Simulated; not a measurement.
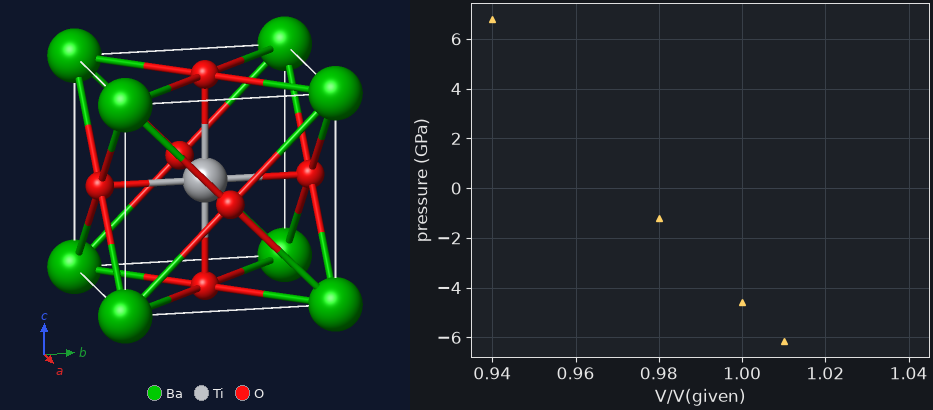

The picture above shows the pressure against V/V(given) for BaTiO₃, space group P4/mmm (No. 123). The conventional cell is drawn beside the plot.

The given structure:
```xyz
5
Lattice="3.9998 0.0000 0.0000 0.0000 3.9998 0.0000 0.0000 0.0000 4.0180" Properties=species:S:1:pos:R:3 pbc="T T T"
Ba    0.0000    0.0000    0.0000
Ti    1.9999    1.9999    2.0090
O     1.9999    1.9999    0.0000
O     1.9999    0.0000    2.0090
O     0.0000    1.9999    2.0090
```

Computed with an electronic-structure code: periodic Kohn-Sham DFT of a crystal at fixed atoms, scaled to the stated factor times the given cell; pressure positive in compression. Level: PBEsol.

```csv
setting,value
method,frozen-core PAW
relativity,scalar
k mesh,7×7×7
occupations,Fermi–Dirac
smearing width,0.03 eV
wave cutoff,420 eV
PAW set,soft_2
```

V(given) is 12.86 Å³/atom.

The point at V/V(given) 1.04 is left out of the plot. What does the calculation give there?

| V/V(given) | pressure (GPa) |
| --- | --- |
| 1.04 | −10.3 |

Keep in mind: PAW files made with PBE; field gradient without spin-orbit coupling on heavy atoms; no spin-orbit coupling on heavy atoms; the atomic fractions, and in a volume scan the shape, are frozen while scaling, which makes layered, chain and framework solids too stiff.

Time and hardware: 5 timed runs behind this (inputs of 5 atoms) took 2.4 to 13 s of wall time each (median 2.5 s), on 2 threads of Intel Xeon 6975P-C (Granite Rapids). Launch command: `dft run input.yaml --threads 2 --pin off --max-ram 8192MiB --backend cpu --events-out ev --progress --plain --runs-dir out`. The hosts were shared with other jobs. The program was a development build.
